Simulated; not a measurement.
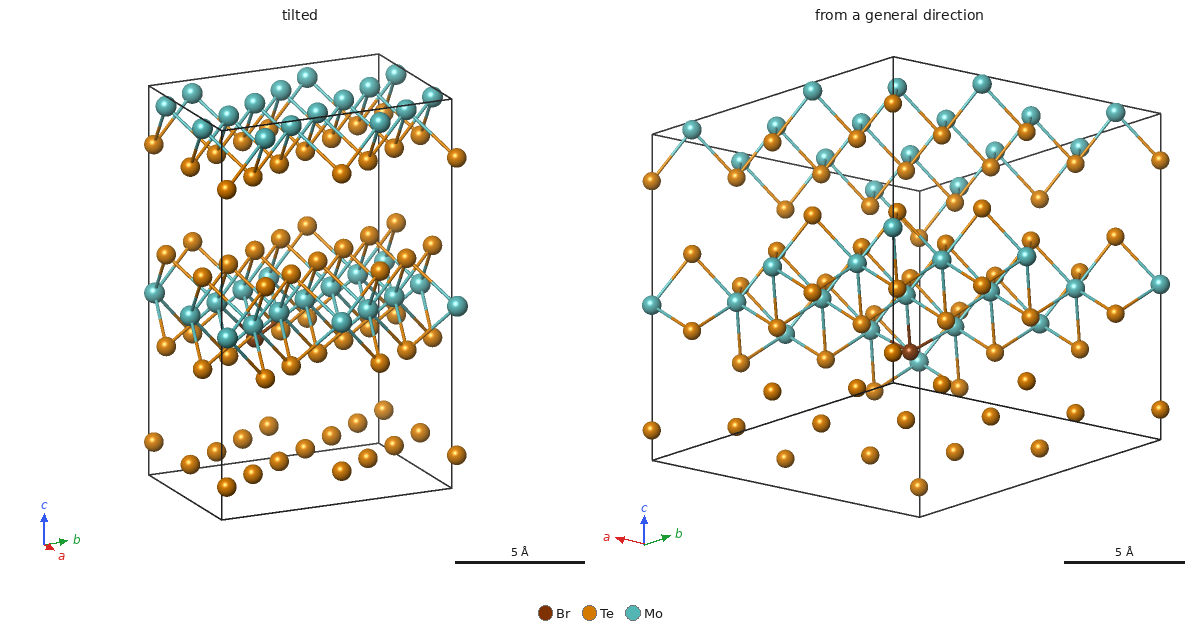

Crystal structure, ball-and-stick style, seen slightly off an axis and from a general direction. The wireframe shows the supercell. The host is Te₂Mo, in a cell of 72 sites, and the cell carries a charge of +1.

**What imperfection does the supercell contain?**

Bromine on a tellurium site (a substitutional impurity). It is bonded to three Mo in a trigonal pyramidal arrangement at about 2.6 Å.

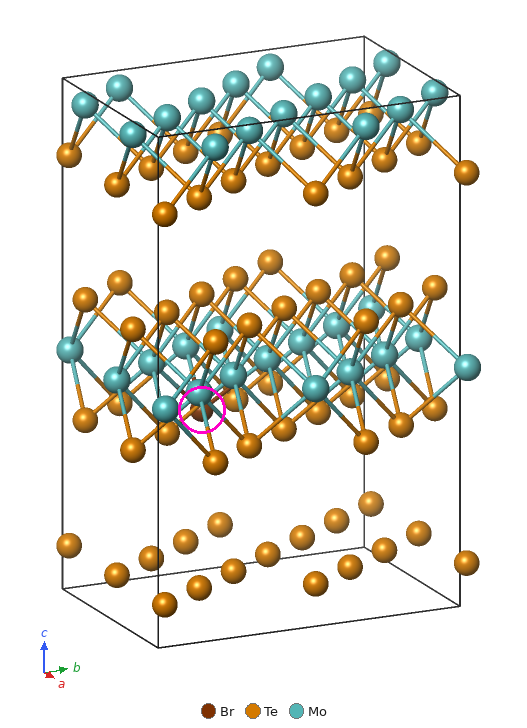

The same cell with a ring at the defect's site.

The atoms were relaxed in the host's cell with DFT PBE, scalar-relativistic, plane waves, PAW.

Cost: the PBE relaxation behind this (72 atoms in its input) took 13 min on 8 threads of Intel Xeon Platinum 8488C (Sapphire Rapids), with a peak memory of 15 GiB. The machine was shared, and the program was a development build.
